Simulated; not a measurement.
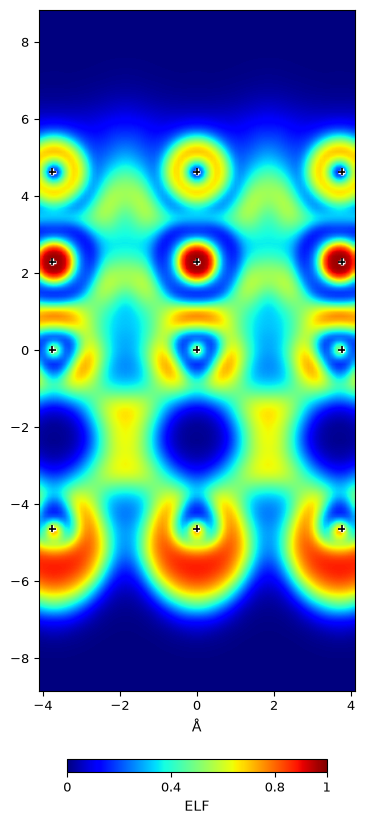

The electron localisation function on a plane through atoms (crosses mark nuclei in the plane).

All numbers below come from DFT PBEsol, scalar-relativistic, plane waves, PAW.

Candidates:
A. YRh, a = 3.41 Å, b = 4.82 Å, c = 4.82 Å, α = 90.00°, β = 90.00°, γ = 90.00°. Space group Amm2; changed on purpose from its base cell (all Y atoms moved +0.175 Å, as atom 1 along Cartesian [1 -1 0]); not relaxed (largest force 0.6 eV/Å); computed without spin polarisation.
B. Co$_{3}$Si$_{6}$Ru (slab), a = 3.76 Å, b = 3.76 Å, c = 26.67 Å, α = 90.00°, β = 90.00°, γ = 120.00°. Relaxed with some atoms held in place (force components of up to 0.6 eV/Å remain on those); the program warned that a starting moment wasn't kept; spin-polarised, but the moments vanished.

### Which candidate gave the map?

Candidate B: Co$_{3}$Si$_{6}$Ru on the (11̄0) plane of the calculation cell, a cut from vacuum to vacuum, which holds Si, Co and Ru. Co–Si (2.29 Å): the ELF peaks at about 0.75 between the atoms. Co–Ru (2.34 Å): the ELF is about 0.30 at the midpoint.

Wall-clock times: PBEsol single point (2 atoms), 38 s on one thread; PBEsol relaxation (10 atoms), 6.7 min on 2 threads. They ran on Arm Neoverse V1. The times give a sense of scale, and aren't a controlled comparison. The hosts were shared, and the program was a development build.
